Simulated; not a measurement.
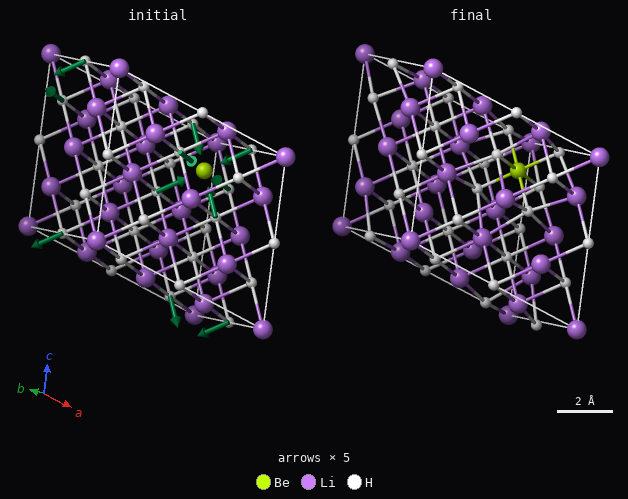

The structure of a defect cell of composition Li$_{15}$BeH$_{16}$ before (left) and after (right) a relaxation, at one scale. The green arrows give the displacements, 5 times their true length.

The picture is a ball-and-stick view of the cell of the calculation (origin shifted), seen from a free direction.

Case: Be on a Li site (a), charge +0, atoms relaxed at the host's cell.

The calculation used an electronic-structure code, DFT PBE, scalar-relativistic, plane waves, PAW. Settings: plane-wave cutoff 420 eV; k-point mesh 2 × 2 × 2; occupations gaussian; smearing width 0.01 eV; mesh shifted by (0.5, 0.5, 0.5); collinear spin; atoms relaxed in a fixed cell; force threshold 0.025 eV/Å; at most 45 steps.

Describe what moved and what it gained.

The largest moves, 0.27 Å, are those of H atoms. Largest moves by element: H 0.27 Å, Li 0.01 Å. Be stays in place. The lattice vectors keep their values. Some distances before and after: Be–H 2.004 → 1.735 Å, H–Li 2.004 → 2.272 Å, H–Li 2.004 → 2.013 Å. Among the angles between lasting bonds that change: Li–H–Li 180.0° → 165.2°, H–Li–H 90.0° → 75.2°, H–Li–H 90.0° → 97.7°. Over 3 geometry steps the energy falls by 0.733 eV per cell of the calculation. The largest force component goes from 0.82 to 0.0027 eV/Å.

Limits of the set-up: the k-point mesh may be coarse for a cell with partly filled bands; the periodic images lie only 6.9 Å apart, so the values are limited by the cell's size.

The PBE relaxation behind this (32 atoms in its input) took 9.9 s of wall time on 4 threads of Arm Neoverse V1, with a peak memory of 0.65 GiB. The command was `dft run input.yaml --threads 4 --pin off --max-ram 6144MiB --backend cpu --events-out ev --progress --plain --runs-dir out`. The machine was shared, so the time is rough. The program was a development build.
